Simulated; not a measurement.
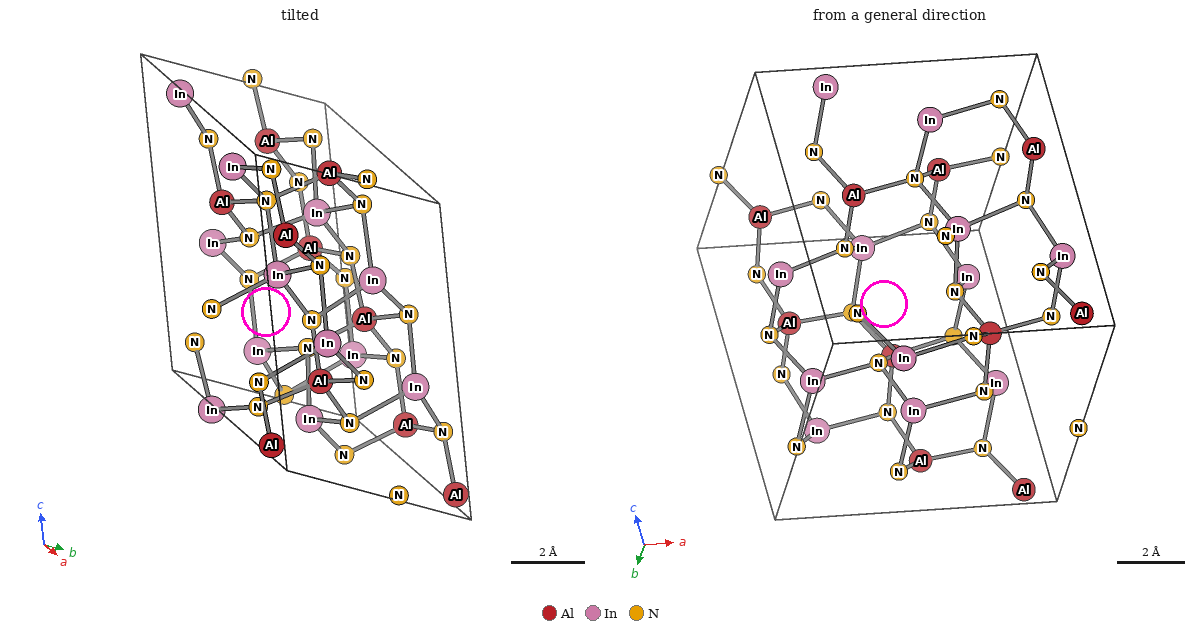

Drawn in the ball-and-stick manner and seen slightly off an axis and from a general direction. Thin lines show the supercell, with boundary atoms drawn in all their periodic places. The host is AlInN2, in a cell of 40 sites, and the cell carries a charge of -3. A ring marks the defect's site.

Question: Describe the defect.

Answer: An aluminium vacancy. Around the empty site lie four N at about 2.2 Å.

Calculation details: DFT PBE, scalar-relativistic, plane waves, PAW; an energy cutoff of 420 eV, 2×2×2 k-mesh, Gaussian smearing of 0.01 eV, collinear spins.

Question: Does the defective cell carry a moment?

Answer: No net moment in this solution.

The atoms were relaxed in the host's cell with DFT PBE, scalar-relativistic, plane waves, PAW.

Timing: the PBE relaxation behind this (39 atoms in its input) needed 63 s of wall time on 4 threads of Intel Xeon Platinum 8259CL (Skylake/Cascade Lake), with a peak memory of 2.1 GiB. The machine was shared, and the program was a development build.
